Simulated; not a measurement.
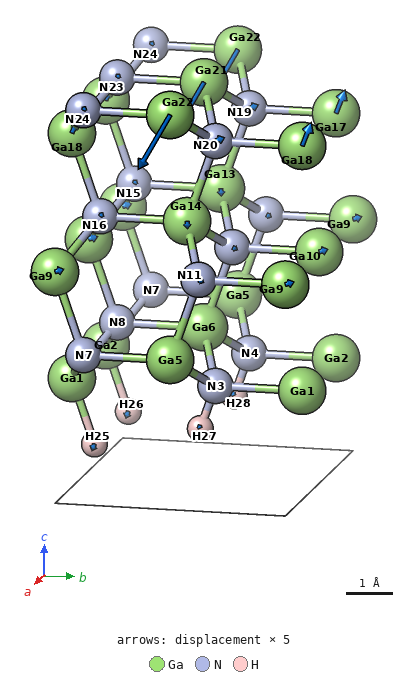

A constrained relaxation of a slab of composition Ga3HN3 (cut from the P6_3mc phase). The starting structure is drawn; blue arrows show the displacements, 5 times their true length.

A ball-and-stick model of the cell of the calculation, outlined in the plane, without the vacuum (origin shifted), seen slightly off an axis.

Case: clean slab, lower planes held. The slab is the (1 0 0) face of GaN. 8 atoms are held fixed.

Level of theory: DFT PBE+D3(BJ), scalar-relativistic, plane waves, PAW. Set-up: plane-wave cutoff 420 eV; k-point mesh 3 × 3 × 1; occupations gaussian; smearing width 0.05 eV; no spin polarisation; dipole correction; atoms relaxed in a fixed cell; force threshold 0.03 eV/Å; at most 70 steps.

Atoms of which element are displaced furthest, and by how much?

Gallium: up to 0.30 Å, against 0.05 Å for nitrogen.

What happened in the run?

Over 4 geometry steps the energy falls by 1.017 eV per cell of the calculation. The largest force component left free by the constraints goes from 2.1 to 0.014 eV/Å. The largest moves, 0.30 Å, are those of Ga atoms. By element the largest moves are Ga 0.30 Å, N 0.05 Å, H 0.04 Å. The cell stays as it was. Some distances before and after: Ga–N 1.962 → 1.824 Å, Ga–N 1.954 → 2.033 Å, Ga–N 1.954 → 1.902 Å, Ga–H 1.550 → 1.580 Å. Among the angles between lasting bonds that change: Ga–N–Ga 109.7° → 99.7°, N–Ga–N 109.2° → 118.8°, Ga–N–Ga 109.2° → 114.8°. Cost: 95 s on 4 threads of Intel(R) Xeon(R) Processor @ 2.70GHz (shared host), peak memory 2 GiB.
